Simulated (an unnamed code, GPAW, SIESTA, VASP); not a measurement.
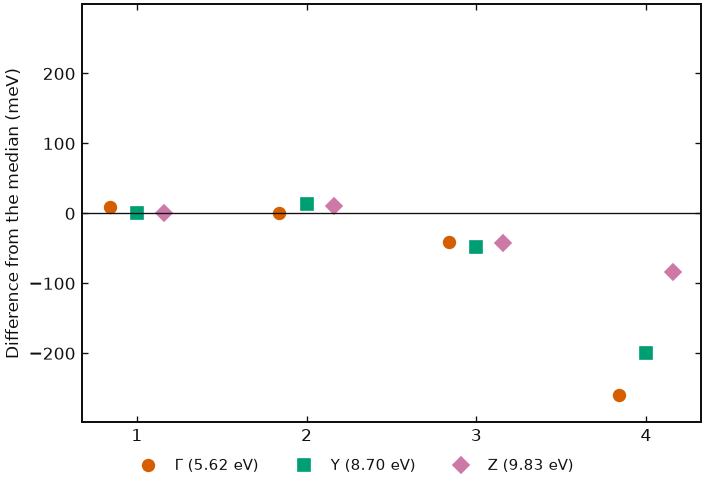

Lowest conduction level at each named k point, counted from the valence-band top at T, for MgF₂, space group P1 (No. 1), 3 atoms in the cell, atoms moved at random, drawn with an rms of 0.05 Å; a = 3.24 Å, b = 3.77 Å, c = 3.77 Å, α = 44.09°, β = 90.00°, γ = 90.00°. Four programs ran PBE (no spin polarisation, no spin-orbit coupling) on the same cell and 8×10×10 k mesh. The plot shows each result less the median of the plane-wave runs, which the legend gives. In reduced coordinates of the cell that was run, Y is (0, −0.5, −0.5), Z is (−0.5, 0, 0) and T is (−0.5, −0.5, −0.5).

**The programs are the unnamed code, GPAW, SIESTA and VASP. Which number lies farthest out, and which program is it likely to be?**

Number 4, off by −260 meV at Γ; it is SIESTA (local basis). The numbers: 1 the unnamed code; 2 GPAW; 3 VASP; 4 SIESTA.

The plane-wave programs (unnamed code, VASP and GPAW) agree within 61 meV at these points; their potentials differ as well, also in the shells treated as valence. SIESTA departs by up to −260 meV (at Γ). At a point that isn't plotted the departure is larger: +517 meV for SIESTA at S.

| program | kind | valence electrons | Γ (eV) | Y (eV) | Z (eV) |
| --- | --- | --- | --- | --- | --- |
| unnamed code | plane waves | 24 | 5.628 | 8.698 | 9.834 |
| GPAW | plane waves | 24 | 5.619 | 8.711 | 9.845 |
| VASP | plane waves | 16 | 5.578 | 8.650 | 9.791 |
| SIESTA | local basis | 24 | 5.359 | 8.498 | 9.750 |

Settings. Unnamed-code PAW, 420 eV cutoff, Fermi-Dirac smearing of 0.05 eV (unnamed code). GPAW PAW data sets (gpaw-data 1.2.1), 800 eV cutoff, Fermi-Dirac smearing of 0.05 eV (GPAW). VASP PAW PBE potentials, release 64 (Mg, F), 520 eV cutoff, Fermi-Dirac smearing of 0.05 eV (VASP). PseudoDojo 0.4 standard (PBE files), DZP (energy shift 0.002 Ry) basis, Fermi-Dirac smearing of 0.05 eV (SIESTA 5.4.2).

LDA, GGA and most meta-GGA functionals understate gaps. The cell comes from a database of computed structures, and whether it is the stable form of this composition wasn't checked. SIESTA: the basis of atomic orbitals isn't converged, which shifts gaps and empty levels.

How long it took:

|  | unnamed code | GPAW | SIESTA | VASP |
| --- | --- | --- | --- | --- |
| wall time | 8.7 s | – | – | – |
| run on | 2 threads | 1 thread | 1 thread | 1 core |
| processor | Arm Neoverse V1 | AMD EPYC 7B13 (Zen 3) | Intel Xeon Platinum 8259CL (Skylake/Cascade Lake) | Intel Xeon 6975P-C (Granite Rapids) |
| launch command | `dft run input.yaml --threads 2 --pin off --max-ram 5120MiB --backend cpu --events-out ev --progress --plain --runs-dir out` | `OMP_NUM_THREADS=1 python run.py` | `siesta < MgF2.fdf > MgF2.out 2>&1` | `mpirun -np 1 vasp_std > vasp.out` |

Each time is that of a single run on a host shared with other jobs, which can slow it. A run may also have computed things that aren't shown. The unnamed code was a development build.
